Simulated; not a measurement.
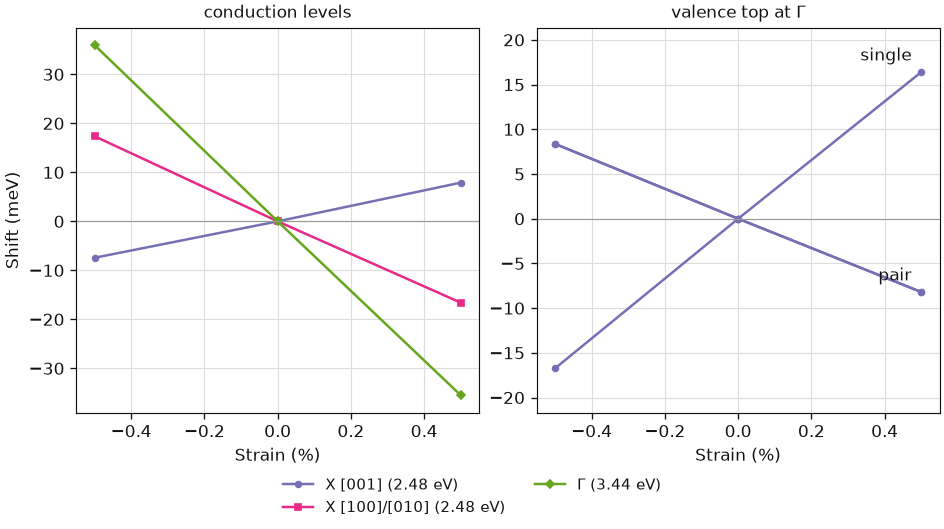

Shifts of the lowest conduction level at the points named, against the centre of the valence top at Γ (unstrained energies in the legend), and the splitting of that top about its centre. Directions are on the cubic axes.

System: rocksalt MgSe, space group Fm-3m, 2 atoms in the primitive cell, in a cell relaxed beforehand; cubic a = 5.472 Å. Here the cell is stretched along z by ±0.5 %, with x and y held, and the atoms are carried along without relaxing. r2SCAN, built-in PAW set, no spin polarisation, no spin-orbit coupling, 8×8×8 k mesh, 500 eV cutoff, fixed occupations.

How fast does each conduction level move?

For each 1 % of strain: +15 meV at X [001], −34 meV at X [100]/[010] and −71 meV at Γ.

What shear deformation potential follows for the X valleys?

For the X valleys E[001] − E[100] = Ξu (εzz − εxx), and the splitting is +49 meV for 1 %, so Ξu = 4.9 eV.

How does the valence top split?

The threefold valence top splits at 50 meV for each 1 % of strain; under tension the single level lies above the pair. With E(single) − E(pair) = 3b (εzz − εxx), b = +1.66 eV.

Spin-orbit coupling is left out, which matters for Se. The PAW data sets were made with another functional. LDA, GGA and most meta-GGA functionals understate gaps. Spin-orbit coupling, left out here, splits this threefold top even without strain.

Time and hardware: 3 timed runs behind this (inputs of 2 atoms) took 2.9 to 4.7 s of wall time each, on one thread of Intel Xeon Platinum 8488C (Sapphire Rapids). Launch command: `dft run input.yaml --threads 1 --pin off --max-ram 3072MiB --backend cpu --events-out ev --progress --plain --runs-dir out`. The hosts were shared, so the times are rough. The program was a development build.
